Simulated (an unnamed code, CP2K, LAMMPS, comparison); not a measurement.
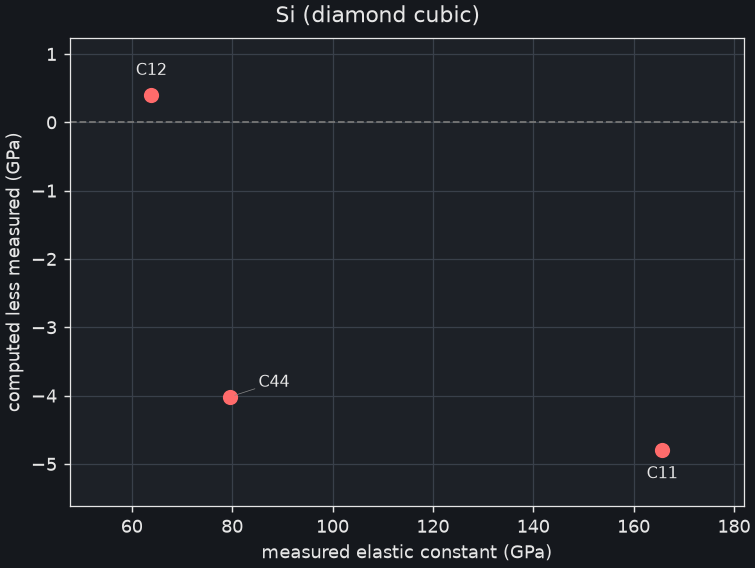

Plotted: comparison of calculated and measured values of the elastic constant for Si (diamond cubic), space group Fd-3m (No. 227). The deviations are plotted against the measured values.

The given structure:
```yaml
crystal:
  lattice:
    - [0.00000, 2.71356, 2.71356]
    - [2.71356, 0.00000, 2.71356]
    - [2.71356, 2.71356, 0.00000]
  atoms:
    - { symbol: Si, position: [0.75000, 0.75000, 0.75000] }
    - { symbol: Si, position: [0.50000, 0.50000, 0.50000] }
```

Computed with the unnamed code: density functional and related methods for the ideal system with static nuclei, beside a published experiment.

measurement temperature 300 K; method LDA; wave cutoff 420 eV; k mesh 12x12x12.

The measurement: picosecond acoustics phonon imaging; bulk crystal.

Where a cell is printed it is the start; the values come from the cell relaxed at the level named.

Question: How well does the calculation follow the measurement?

Answer: The mean deviation, computed less measured, is −2.8 GPa and the mean absolute deviation 3.1 GPa.

Question: Which value is missed most?

Answer: The largest miss is that of C11: 160.9 computed against 165.7 GPa measured.

Keep in mind: about the measurement of C11: Fit of group-velocity curves to imaging pattern; fast transverse mode not detected; values printed as those used for the overlaid curves, close to literature ultrasonic values; same tensor component in the cubic axes; adiabatic room-temperature value beside the static one, though the printed value is close to the literature ultrasonic one; about the measurement of C12: Fit of group-velocity curves to imaging pattern; fast transverse mode not detected; values printed as those used for the overlaid curves, close to literature ultrasonic values; same tensor component in the cubic axes; adiabatic room-temperature value beside the static one, though the printed value is close to the literature ultrasonic one; about the measurement of C44: Fit of group-velocity curves to imaging pattern; fast transverse mode not detected; values printed as those used for the overlaid curves, close to literature ultrasonic values; same tensor component in the cubic axes; adiabatic room-temperature value beside the static one, though the printed value is close to the literature ultrasonic one.

Notes kept with the whole set of runs made for this paper; some concern runs or levels that aren't shown here:
- Warning in the output of PBE, cutoff lowered to 240 eV elastic on 10×10×10: Warning: basis.ecutwfc = 240 eV is below the records' recommended 420 eV, and the density's cutoff is lower with it unless basis.ecutrho_ratio is high enough to keep the records' density cutoff: compare with a run at a higher cutoff
- Levels with a program named in square brackets are cheap methods (force fields, semi-empirical and tight-binding models, small bases), run as shipped; force fields were fitted by their makers to measured properties of such substances, so their agreement is no prediction.
- Some levels began from another cell of the same structure; their results are brought to the same axes.
- The levels marked 'coarse k mesh' or 'cutoff lowered' are unconverged on purpose, to show what the saving costs.
- The runs used are flagged as follows: the cutoff lies below the one recommended for the datasets (PBE, cutoff lowered to 240 eV elastic on 10×10×10).
- A check of the database entry that serves as start cell says: about 0.1 % short. It is no reference to that extent; relaxed levels don't depend on it.

Run times, on various Arm Neoverse and Intel Xeon processors (where recorded), for example: PBE single point in the unnamed code (6 runs), 0.91 to 1.2 s each on 2 threads; PBE cell relaxation in the unnamed code (3 runs), 0.91 to 1.9 s each on one thread; LDA cell relaxation in the unnamed code, 4.3 s on one thread; PBE+D3(BJ) cell relaxation in the unnamed code, 5.5 s on one thread; PBE elastic-constant run in the unnamed code (3 runs), 4.8 to 30 s each on one thread; LDA elastic-constant run in the unnamed code, 39 s on one thread. The times give a sense of scale, and aren't a controlled comparison. Some hosts were shared, so the times are rough. The unnamed code was a development build.
